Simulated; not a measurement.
Run report: PtSe$_{2}$ (charge +4), geometry relaxation (part 1 of 2)

System: PtSe$_{2}$ (P-3m1, 3 atoms in the cell, total charge +4).
Method: DFT, r2SCAN, plane waves, PAW, no spin polarisation.

The structure derives from an entry of the Crystallography Open Database. Some settings of this run were made unusual or wrong on purpose. Figures and captions count atoms from 1; the log counts them from 0 in places.

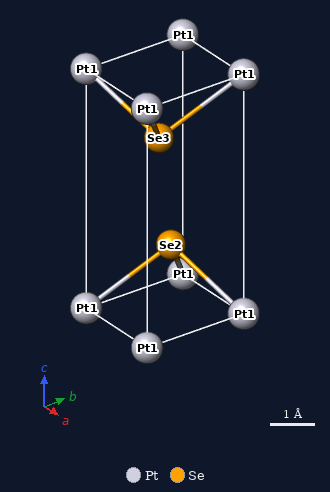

The structure as given in the input (ball-and-stick view of the cell of the calculation, seen slightly off an axis; atoms are numbered from 1 in the order of the input). Near neighbours in the crystal (not all of them lie inside the picture): Pt has 6 Se at 2.49 Å; Se has 3 Pt at 2.49 Å.

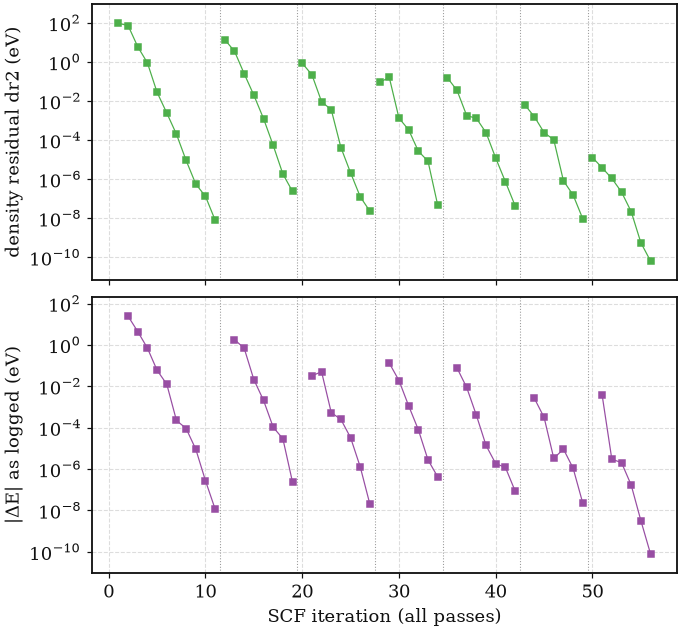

Convergence of the self-consistent field: density residual dr2 and size of the energy change against the SCF iteration. The dotted lines part the SCF passes of the relaxation: geometry steps, rejected trials and re-solves on a re-selected basis. The 7 passes take 7 to 11 iterations each, 56 in all.

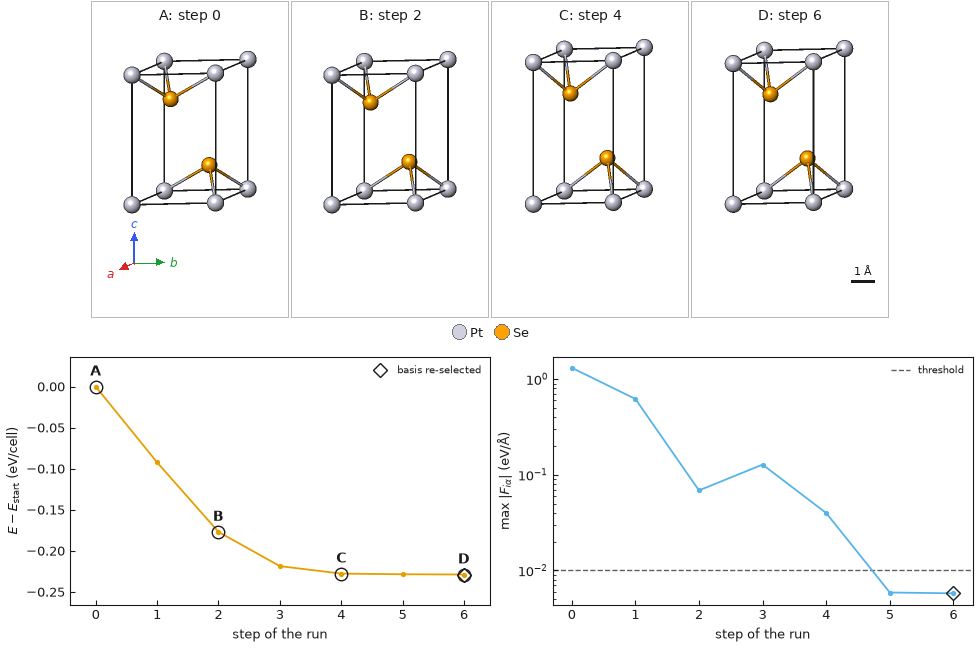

Frames of the relaxation (ball-and-stick view of the cell of the calculation, seen slightly off an axis) above the curves, on which the letters mark them (the first geometry is step 0 here and step 1 in the log).

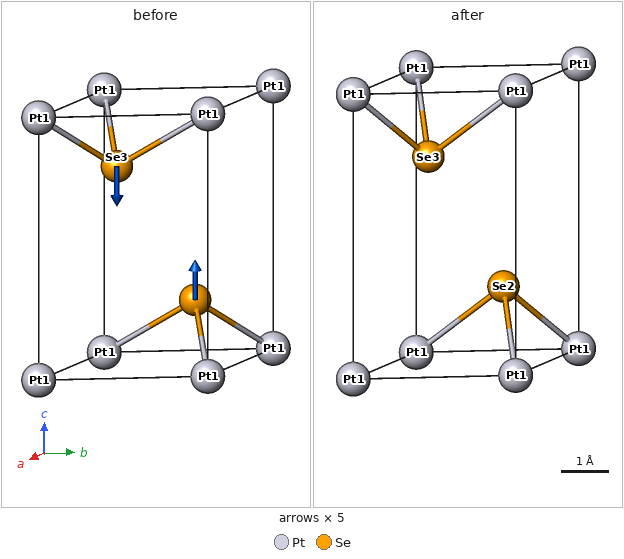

Before (left) and after (right) the relaxation, at one scale (ball-and-stick view of the cell of the calculation, seen slightly off an axis). The blue arrows give the displacements (without the part carried along by the change of the cell), magnified 5 times. The largest moves relative to the cell, 0.18 Å, are those of Se2 and Se3. Pt stays in place. The drawn cell changes at constant volume: a = b 3.680 → 3.534 Å (−4.0 %), c 5.757 → 6.244 Å (+8.5 %). Among the contacts that change: Pt1–Se2 2.490 → 2.584 Å. Among the angles that change: Se2–Pt1–Se3 84.7° → 93.7°, Pt1–Se3–Pt1 95.3° → 86.3°, Se2–Pt1–Se2 95.3° → 86.3°. The space group stays P-3m1 (No. 164). The energy falls by 0.228 eV per cell of the calculation in 5 geometry steps. Largest force component: 1.3 eV/Å at the start, 0.0058 eV/Å at the end. Pressure: −6.69 GPa at the start and −15.07 GPa at the end. A last SCF at the same geometry on a re-selected plane-wave basis shifts the energy by −0.3 meV per cell of the calculation. (Atoms are counted from 1 in the order of the input.)

The input and output of the run follow.

**Input file**
```yaml
crystal:
  lattice:
    - [3.6802137772, 0.0, 0.0]
    - [-1.8401068886, 3.1871586224, 0.0]
    - [0.0, 0.0, 5.7568742373]
  atoms:
    - { symbol: Pt, position: [0.0, 0.0, 0.0] }
    - { symbol: Se, position: [0.3333333333, 0.6666666667, 0.2254110361] }
    - { symbol: Se, position: [0.6666666667, 0.3333333333, 0.7745889639] }
basis:
  ecutwfc: 500
kpoints:
  mp_grid: { grid: [12, 12, 6] }
hamiltonian:
  xc: r2scan
scf:
  occupations: { method: gaussian, width: 0.02 }
  max_iter: 50
output:
  forces: true
  eigenvalues: true
  stress: true
relax:
  adjacent_minimum: "off"
  f_tol: 0.01
  max_steps: 30
  cell: { stress_tol: 0.1, fix: [volume] }
total_charge: 4
```

Command:
```bash
dft run input.yaml --threads 1 --pin off --max-ram 2560MiB --backend cpu --events-out ev --progress --plain --runs-dir out
```

**Output**
```
The last accepted step is kept in [file] (removed where the run ends without a failure and the disk answers)
Engine: dft, aarch64-unknown-linux-gnu
Pseudopotentials: kind: paw
Pseudopotential: Pt, paw, valence charge 18, recommended cutoff 500 eV (meta_gga), Pt.paw
Pseudopotential: Se, paw, valence charge 16, recommended cutoff 500 eV (meta_gga), Se.paw
Functional definition: r2SCAN
  parameter k0 = 0.174
  parameter k1 = 0.065
  parameter a1 = 4.9479
  exchange = r2scan_x(k0 = k0, k1 = k1, a1 = a1)
  correlation = r2scan_c
Crystal: 3 atoms, lattice volume = 67.525 Å³
Basis set: ecut = 500 eV, 1737 PW (Γ), exchange–correlation on 108×108×180 points (64 copies of the dense FFT grid, shifted against one another)
Bands: 28, of which v1, the nominal top of the filled ones, is band 23 counted from 1 (22 counted from 0)
Symmetry: 12 space group operations
Space group: P-3m1 (ITA 164), of the structure as read, at distance tolerance 4.1e-5 Å
k-points: 100 of 864
Non-local potential: Pt, projectors of the file, l = 0: 3, l = 1: 2, l = 2: 2, l = 3: 1
Non-local potential: Se, projectors of the file, l = 0: 2, l = 1: 2, l = 2: 3, l = 3: 1
PAW form: soft (Blöchl's): semilocal exchange-correlation on the pseudo side does not see the compensation charge
PAW frozen core: Pt, regenerated for the run's functional (the file was generated under x = pbe(κ = 0.804, μ = 0.2195149727645171), c = pbe(β = 0.06672455060314922))
PAW frozen core: Se, regenerated for the run's functional (the file was generated under x = pbe(κ = 0.804, μ = 0.2195149727645171), c = pbe(β = 0.06672455060314922))
PAW one-centre angular grid: Pt, 590 points (default); XC on 160 Gauss nodes
PAW one-centre angular grid: Se, 590 points (default); XC on 160 Gauss nodes
Initial density: superposition of atomic densities (neutral atoms scaled as one to the charged cell's electrons: chi_scale 0, normalization atom), corrected by the library's trained network
Initial wavefunctions: pseudopotential atomic-orbital guess
Functional: x = r2scan, c = r2scan; τ floored in thin density (d = 2e-4 eV/Å³)
SCF iter   1: F=—  HF=-23561.238471 eV  |F-HF|=—  |Δ(HF+E_count)|=         —  Δρ=3.32e-1  dr2=9.60e1  dr2_τ=3.48e0  ethr=1.77e-3  ⟨swp⟩=8.9  Hψ=15956  notcnv=0
preconditioner: auto → LDOS  [metal: Δε(μ)=0.009 eV  Ē_g=10.806 eV  σ=0.020 eV  W_gap=0.26  n_scr=22 (ndim 8)  ℏωp=19.2 eV  f_vac=0.126  D(μ)=3.57/eV (n_scr^D=34)  β→1.0]
SCF iter   2: F=—  HF=-23536.682282 eV  |F-HF|=—  |Δ(HF+E_count)|=    2.46e1  Δρ=2.86e-1  dr2=7.43e1  dr2_τ=2.03e1  ethr=1.77e-3  ⟨swp⟩=5.2  Hψ=8424  notcnv=0  defer=60
SCF iter   3: F=—  HF=-23532.239328 eV  |F-HF|=—  |Δ(HF+E_count)|=    4.44e0  Δρ=6.20e-2  dr2=6.09e0  dr2_τ=4.48e-1  ethr=1.77e-3  ⟨swp⟩=4.0  Hψ=7830  notcnv=0  defer=72
SCF iter   4: F=—  HF=-23531.535425 eV  |F-HF|=—  |Δ(HF+E_count)|=   7.04e-1  Δρ=2.39e-2  dr2=9.06e-1  dr2_τ=1.15e-2  ethr=1.77e-3  ⟨swp⟩=3.0  Hψ=5091  notcnv=0  defer=58
SCF iter   5: F=—  HF=-23531.475688 eV  |F-HF|=—  |Δ(HF+E_count)|=   5.97e-2  Δρ=5.74e-3  dr2=2.81e-2  dr2_τ=1.01e-3  ethr=1.77e-3  ⟨swp⟩=2.9  Hψ=3925  notcnv=0  defer=59
SCF iter   6: F=—  HF=-23531.488388 eV  |F-HF|=—  |Δ(HF+E_count)|=   1.27e-2  Δρ=1.62e-3  dr2=2.47e-3  dr2_τ=1.85e-4  ethr=6.10e-5  ⟨swp⟩=3.1  Hψ=4831  notcnv=0  defer=57
SCF iter   7: F=—  HF=-23531.488613 eV  |F-HF|=—  |Δ(HF+E_count)|=   2.25e-4  Δρ=5.16e-4  dr2=2.03e-4  dr2_τ=7.89e-6  ethr=5.37e-6  ⟨swp⟩=2.7  Hψ=5393  notcnv=0  defer=57
SCF iter   8: F=—  HF=-23531.488704 eV  |F-HF|=—  |Δ(HF+E_count)|=   9.16e-5  Δρ=1.20e-4  dr2=9.19e-6  dr2_τ=6.81e-7  ethr=4.41e-7  ⟨swp⟩=2.0  Hψ=3617  notcnv=0  defer=57
SCF iter   9: F=—  HF=-23531.488714 eV  |F-HF|=—  |Δ(HF+E_count)|=   9.09e-6  Δρ=2.84e-5  dr2=5.67e-7  dr2_τ=4.91e-8  ethr=2.00e-8  ⟨swp⟩=2.0  Hψ=3666  notcnv=0  defer=57
SCF iter  10: F=—  HF=-23531.488714 eV  |F-HF|=—  |Δ(HF+E_count)|=   2.75e-7  Δρ=1.10e-5  dr2=1.34e-7  dr2_τ=4.56e-9  ethr=2.17e-10  ⟨swp⟩=9.6  Hψ=14289  notcnv=0
SCF iter  11: F=-23531.488714 eV  HF=-23531.488714 eV  |F-HF|=2.57e-9  |Δ(HF+E_count)|=   1.16e-8  Δρ=2.89e-6  dr2=8.05e-9  dr2_τ=1.50e-10  ethr=2.17e-10  ⟨swp⟩=4.0  Hψ=8625  notcnv=0
SCF 1 converged in 11 iterations: F = -23531.488714 eV  dr2 = 8.05e-9
  greatest PAW one-centre occupation: 1.000 electrons in one spin orbital (limit 2), on the Pt atom at site 0 (counted from 0), in its partial waves of l = 0
relax step   1: F+E_penalty+E_count = -23531.48871387 eV  Δ(F+E_penalty+E_count) = +0.000e0 eV  max|allowed force component| = 1.314e0 eV/Å  Δτ_max = 0.0000 Å  P = -6.686 GPa  Ω = 67.525 Å³  fix = [volume]  reactions: volume -6.686 GPa  (11 SCF iters, dr2 threshold 1.00e-7 eV, accepted)
Basis set: ecut = 500 eV, 1713 PW (Γ), exchange–correlation on 108×108×180 points (64 copies of the dense FFT grid, shifted against one another)
Initial density: handed on by an earlier stage of this run
Initial wavefunctions: those handed on with the density
SCF iter   1: F=—  HF=-23534.109272 eV  |F-HF|=—  |Δ(HF+E_count)|=         —  Δρ=1.39e-1  dr2=1.39e1  dr2_τ=5.72e-1  ethr=3.10e-3  ⟨swp⟩=6.0  Hψ=11546  notcnv=0
preconditioner: auto → LDOS  [metal: Δε(μ)=0.002 eV  Ē_g=7.141 eV  σ=0.020 eV  W_gap=0.05  n_scr=22 (ndim 8)  ℏωp=19.2 eV  f_vac=0.159  D(μ)=6.46/eV (n_scr^D=96)  β→1.0]
SCF iter   2: F=—  HF=-23532.297204 eV  |F-HF|=—  |Δ(HF+E_count)|=    1.81e0  Δρ=6.67e-2  dr2=3.59e0  dr2_τ=6.63e-2  ethr=3.10e-3  ⟨swp⟩=4.0  Hψ=6782  notcnv=0  defer=67
SCF iter   3: F=—  HF=-23531.599829 eV  |F-HF|=—  |Δ(HF+E_count)|=   6.97e-1  Δρ=2.04e-2  dr2=2.54e-1  dr2_τ=1.82e-1  ethr=3.10e-3  ⟨swp⟩=2.9  Hψ=5643  notcnv=0  defer=66
SCF iter   4: F=—  HF=-23531.578718 eV  |F-HF|=—  |Δ(HF+E_count)|=   2.11e-2  Δρ=4.58e-3  dr2=2.01e-2  dr2_τ=1.81e-3  ethr=5.53e-4  ⟨swp⟩=2.2  Hψ=4607  notcnv=0  defer=63
SCF iter   5: F=—  HF=-23531.580826 eV  |F-HF|=—  |Δ(HF+E_count)|=   2.11e-3  Δρ=1.27e-3  dr2=1.28e-3  dr2_τ=4.90e-5  ethr=4.38e-5  ⟨swp⟩=2.0  Hψ=3334  notcnv=0  defer=63
SCF iter   6: F=—  HF=-23531.580932 eV  |F-HF|=—  |Δ(HF+E_count)|=   1.06e-4  Δρ=2.19e-4  dr2=5.43e-5  dr2_τ=1.36e-6  ethr=2.78e-6  ⟨swp⟩=1.9  Hψ=3103  notcnv=0  defer=63
SCF iter   7: F=—  HF=-23531.580961 eV  |F-HF|=—  |Δ(HF+E_count)|=   2.94e-5  Δρ=5.12e-5  dr2=1.86e-6  dr2_τ=1.29e-7  ethr=1.18e-7  ⟨swp⟩=2.0  Hψ=4661  notcnv=0  defer=63
SCF iter   8: F=-23531.580962 eV  HF=-23531.580961 eV  |F-HF|=4.13e-7  |Δ(HF+E_count)|=   2.30e-7  Δρ=2.16e-5  dr2=2.38e-7  dr2_τ=3.02e-8  ethr=6.52e-10  ⟨swp⟩=9.5  Hψ=13949  notcnv=0
SCF 2 converged in 8 iterations: F = -23531.580962 eV  dr2 = 2.38e-7
relax step   2: F+E_penalty+E_count = -23531.58096181 eV  Δ(F+E_penalty+E_count) = -9.225e-2 eV  max|allowed force component| = 6.212e-1 eV/Å  Δτ_max = 0.1950 Å  P = -17.283 GPa  Ω = 67.525 Å³  energy of the carried Pulay correction = +3.823e-17 eV  fix = [volume]  reactions: volume -17.283 GPa  (8 SCF iters, dr2 threshold 3.00e-7 eV, accepted)
iter 1 solved again at ethr=1.87e-3 eV; its pass at ethr=3.10e-3 eV (dr2=8.62e-1 eV) is discarded
SCF iter   1: F=—  HF=-23531.748350 eV  |F-HF|=—  |Δ(HF+E_count)|=         —  Δρ=3.66e-2  dr2=8.68e-1  dr2_τ=1.03e-1  ethr=1.87e-3  ⟨swp⟩=1.0  Hψ=13756  notcnv=0
preconditioner: auto → LDOS  [metal: Δε(μ)=0.008 eV  Ē_g=7.753 eV  σ=0.020 eV  W_gap=0.22  n_scr=22 (ndim 8)  ℏωp=19.2 eV  f_vac=0.198  D(μ)=3.98/eV (n_scr^D=34)  β→1.0]
SCF iter   2: F=—  HF=-23531.715719 eV  |F-HF|=—  |Δ(HF+E_count)|=   3.26e-2  Δρ=1.75e-2  dr2=2.25e-1  dr2_τ=5.35e-3  ethr=1.87e-3  ⟨swp⟩=3.0  Hψ=5647  notcnv=0
SCF iter   3: F=—  HF=-23531.665295 eV  |F-HF|=—  |Δ(HF+E_count)|=   5.04e-2  Δρ=3.54e-3  dr2=9.36e-3  dr2_τ=3.50e-3  ethr=4.90e-4  ⟨swp⟩=3.0  Hψ=5357  notcnv=0  defer=46
SCF iter   4: F=—  HF=-23531.665833 eV  |F-HF|=—  |Δ(HF+E_count)|=   5.38e-4  Δρ=1.70e-3  dr2=3.64e-3  dr2_τ=1.90e-4  ethr=2.03e-5  ⟨swp⟩=2.3  Hψ=4405  notcnv=0  defer=50
SCF iter   5: F=—  HF=-23531.665582 eV  |F-HF|=—  |Δ(HF+E_count)|=   2.51e-4  Δρ=2.89e-4  dr2=4.21e-5  dr2_τ=8.94e-6  ethr=7.91e-6  ⟨swp⟩=2.0  Hψ=3146  notcnv=0  defer=50
SCF iter   6: F=—  HF=-23531.665615 eV  |F-HF|=—  |Δ(HF+E_count)|=   3.30e-5  Δρ=4.74e-5  dr2=2.13e-6  dr2_τ=8.17e-8  ethr=9.15e-8  ⟨swp⟩=2.0  Hψ=3666  notcnv=0  defer=50
SCF iter   7: F=—  HF=-23531.665616 eV  |F-HF|=—  |Δ(HF+E_count)|=   1.26e-6  Δρ=1.63e-5  dr2=1.26e-7  dr2_τ=2.15e-8  ethr=6.52e-10  ⟨swp⟩=8.0  Hψ=13526  notcnv=0
SCF iter   8: F=-23531.665616 eV  HF=-23531.665616 eV  |F-HF|=1.31e-8  |Δ(HF+E_count)|=   1.96e-8  Δρ=5.42e-6  dr2=2.30e-8  dr2_τ=1.70e-9  ethr=2.74e-10  ⟨swp⟩=4.8  Hψ=10792  notcnv=0
SCF 3 converged in 8 iterations: F = -23531.665616 eV  dr2 = 2.30e-8
relax step   3: F+E_penalty+E_count = -23531.66561595 eV  Δ(F+E_penalty+E_count) = -8.465e-2 eV  max|allowed force component| = 6.871e-2 eV/Å  Δτ_max = 0.0488 Å  P = -14.808 GPa  Ω = 67.525 Å³  energy of the carried Pulay correction = +5.882e-18 eV  fix = [volume]  reactions: volume -14.808 GPa  (8 SCF iters, dr2 threshold 3.00e-7 eV, accepted)
Basis set: ecut = 500 eV, 1739 PW (Γ), exchange–correlation on 108×108×180 points (64 copies of the dense FFT grid, shifted against one another)
iter 1 solved again at ethr=1.92e-4 eV; its pass at ethr=3.10e-3 eV (dr2=8.83e-2 eV) is discarded
SCF iter   1: F=—  HF=-23531.593197 eV  |F-HF|=—  |Δ(HF+E_count)|=         —  Δρ=1.20e-2  dr2=9.23e-2  dr2_τ=1.50e-1  ethr=1.92e-4  ⟨swp⟩=1.5  Hψ=14555  notcnv=0
preconditioner: auto → LDOS  [insulator: Δε(μ)=0.025 eV  Ē_g=7.727 eV  σ=0.020 eV  W_gap=0.62  n_scr=22 (ndim 8)  ℏωp=19.2 eV  f_vac=0.203  D(μ)=1.18/eV (n_scr^D=2)  ε∞_Penn≈7.2  β→1.0]
SCF iter   2: F=—  HF=-23531.725223 eV  |F-HF|=—  |Δ(HF+E_count)|=   1.32e-1  Δρ=1.14e-2  dr2=1.62e-1  dr2_τ=1.57e-2  ethr=1.92e-4  ⟨swp⟩=3.0  Hψ=5993  notcnv=0
SCF iter   3: F=—  HF=-23531.706086 eV  |F-HF|=—  |Δ(HF+E_count)|=   1.91e-2  Δρ=1.71e-3  dr2=1.35e-3  dr2_τ=2.05e-4  ethr=1.92e-4  ⟨swp⟩=2.0  Hψ=3924  notcnv=0  defer=51
SCF iter   4: F=—  HF=-23531.707232 eV  |F-HF|=—  |Δ(HF+E_count)|=   1.15e-3  Δρ=6.35e-4  dr2=3.41e-4  dr2_τ=5.05e-5  ethr=2.94e-6  ⟨swp⟩=2.0  Hψ=5204  notcnv=0  defer=56
SCF iter   5: F=—  HF=-23531.707313 eV  |F-HF|=—  |Δ(HF+E_count)|=   8.02e-5  Δρ=1.52e-4  dr2=2.76e-5  dr2_τ=3.45e-7  ethr=7.42e-7  ⟨swp⟩=2.0  Hψ=3651  notcnv=0  defer=56
SCF iter   6: F=—  HF=-23531.707315 eV  |F-HF|=—  |Δ(HF+E_count)|=   2.80e-6  Δρ=9.00e-5  dr2=8.43e-6  dr2_τ=4.54e-7  ethr=6.01e-8  ⟨swp⟩=2.1  Hψ=3515  notcnv=0  defer=56
SCF iter   7: F=-23531.707316 eV  HF=-23531.707316 eV  |F-HF|=1.90e-8  |Δ(HF+E_count)|=   4.22e-7  Δρ=1.10e-5  dr2=4.83e-8  dr2_τ=6.32e-9  ethr=6.52e-10  ⟨swp⟩=6.4  Hψ=13309  notcnv=0
SCF 4 converged in 7 iterations: F = -23531.707316 eV  dr2 = 4.83e-8
```

Cost: a run of the calculation behind this (3 atoms in its input) took 2.7 min of wall time on one thread of Arm Neoverse V2, with a peak memory of 0.62 GiB. The host was shared with other jobs. The program was a development build.
